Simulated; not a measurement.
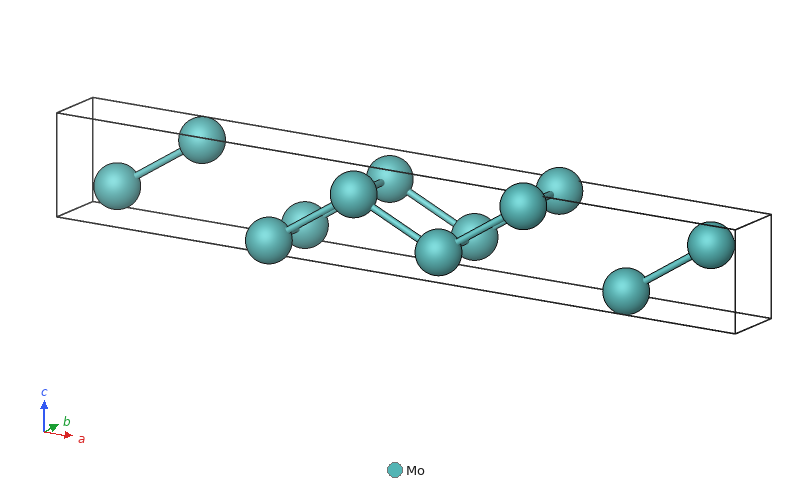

The image is a ball-and-stick drawing of a crystal, viewed slightly off an axis. The conventional unit cell is drawn as a box.

The bonds drawn are Mo–Mo up to 2.79 Å (cut-off distances).

Q: How many atoms does the cell contain?

A: 8 (molybdenum), counting shared atoms by their share.

Q: To which lattice type does it belong?

A: Base-centred monoclinic.

Q: State the space group and its number.

A: C2/m (No. 12), with Mo on 4i and Mo on 4i.

Its origin is a structure listed in the Materials Project. The cell was then strained or its atoms displaced on purpose. A calculation with the program used it as input.

At this level of theory the run's own cell isn't at rest (force components up to 0.8 eV/Å), so its distances can differ from those at equilibrium, the more so the softer the solid.

Timing: the PBEsol single point behind this (4 atoms in its input) needed 67 s (wall time) on 2 threads of Arm Neoverse V2, with a peak memory of 2.4 GiB. The host was shared with other jobs. The program was a development build.
